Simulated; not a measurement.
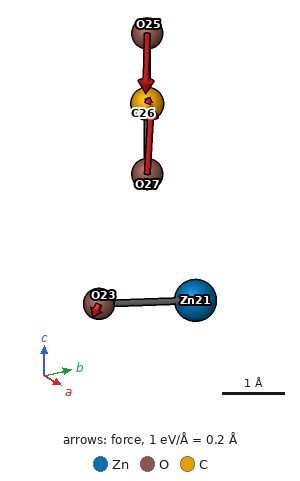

Starting geometry of a slab of composition Zn₁₂CO₁₄ (cut from the P6_3mc phase) with the computed forces as red arrows. Style: ball-and-stick. Shown: the atoms within 5.0 Å of the atom that moves most (axes of the 1 × 2 repeat of the cell, outlined in the plane, without the vacuum (origin shifted)), from a free direction.

Case: 1 CO2 a cell, upright, over a bridge O-Zn site. The slab is the (1 0 0) face of ZnO with CO2 on it. 12 atoms are held fixed.

Level of theory: DFT PBE, scalar-relativistic, plane waves, PAW. Set-up: plane-wave cutoff 420 eV; k-point mesh 3 × 3 × 1; occupations gaussian; smearing width 0.05 eV; no spin polarisation; dipole correction; atoms relaxed in a fixed cell; force threshold 0.04 eV/Å; at most 100 steps.

### Is this structure relaxed? If not, where do the atoms go?

It isn't relaxed: the largest force vector, on O27, is 6.18 eV/Å. The final displacements follow the starting forces only in part (cosine between the two patterns 0.49). After 20 geometry steps the energy has fallen by 0.933 eV per cell of the calculation. Largest force component: 6.2 eV/Å at the start, 0.013 eV/Å at the end. The atom that moves furthest is O25 (1.61 Å at 42° to the normal (−c side)). Largest moves by element: O 1.61 Å, C 0.50 Å, Zn 0.05 Å. The cell stays as it was. Among the contacts that change: O25–C26 1.238 → 1.165 Å, C26–O27 1.238 → 1.177 Å, Zn21–O23 1.863 → 1.880 Å. Among the angles between lasting bonds that change: O25–C26–O27 180.0° → 177.4°. Cost: 9.8 min on 4 threads of Arm Neoverse V1 (shared host), peak memory 2.4 GiB.

Limits of the set-up: the periodic images lie only 5.3 Å apart, so the values are limited by the cell's size.
